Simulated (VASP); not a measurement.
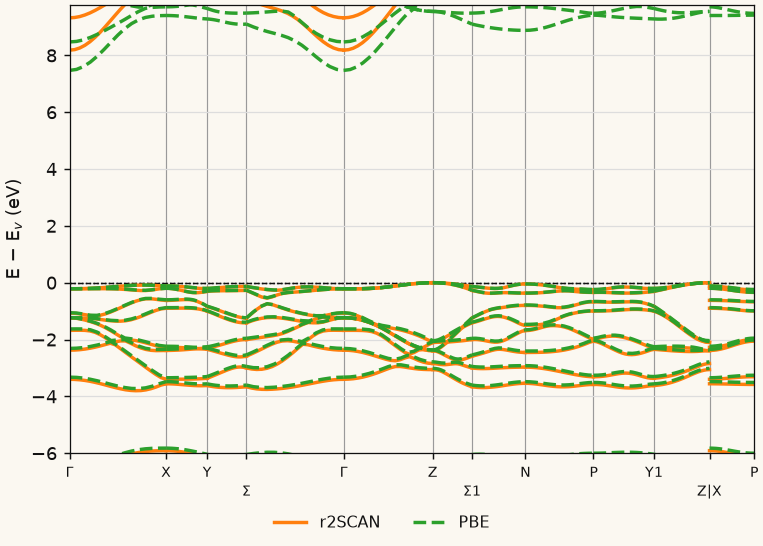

Band structures of BPO$_{4}$, space group I-4 (No. 82), 6 atoms in the primitive cell (a = 4.332 Å, c = 6.640 Å (tetragonal axes)), by two methods on the same cell. Each is counted from its own valence-band top.

How do the methods compare?

Answer. r2SCAN gives a gap of 8.18 eV along the path and PBE gives a gap of 7.47 eV along the path.

Settings. r2SCAN: VASP PAW PBE potentials, release 64 (P, O, B), no spin polarisation, no spin-orbit coupling, 9×9×9 k mesh, 520 eV cutoff, Fermi-Dirac smearing of 0.05 eV (VASP). PBE: VASP PAW PBE potentials, release 54 (P, O, B), no spin polarisation, no spin-orbit coupling, 9×9×9 k mesh, 500 eV cutoff, Fermi-Dirac smearing of 0.05 eV (VASP 6.6.1).

In reduced coordinates of the cell that was run, X is (0, 0, 0.5), Y is (−0.213, 0.213, 0.5), Σ is (−0.356, 0.356, 0.356), Z is (0.5, 0.5, −0.5), Σ1 is (0.356, 0.644, −0.356), N is (0, 0.5, 0), P is (0.25, 0.25, 0.25) and Y1 is (0.5, 0.5, −0.213). LDA, GGA and most meta-GGA functionals understate gaps. r2SCAN: the PAW data sets were made with another functional.

Wall times with 6 atoms in the input: PBE band structure, 4.9 min on one MPI rank of AMD EPYC 9R45 (Zen 5); r2SCAN band structure, 18 min on one MPI rank of Intel Xeon Platinum 8559C (Emerald Rapids). Launch command: `mpirun -np 1 vasp_std > vasp.out`. Each time covers all that its run computed. The hosts were shared with other jobs, which can slow a run.
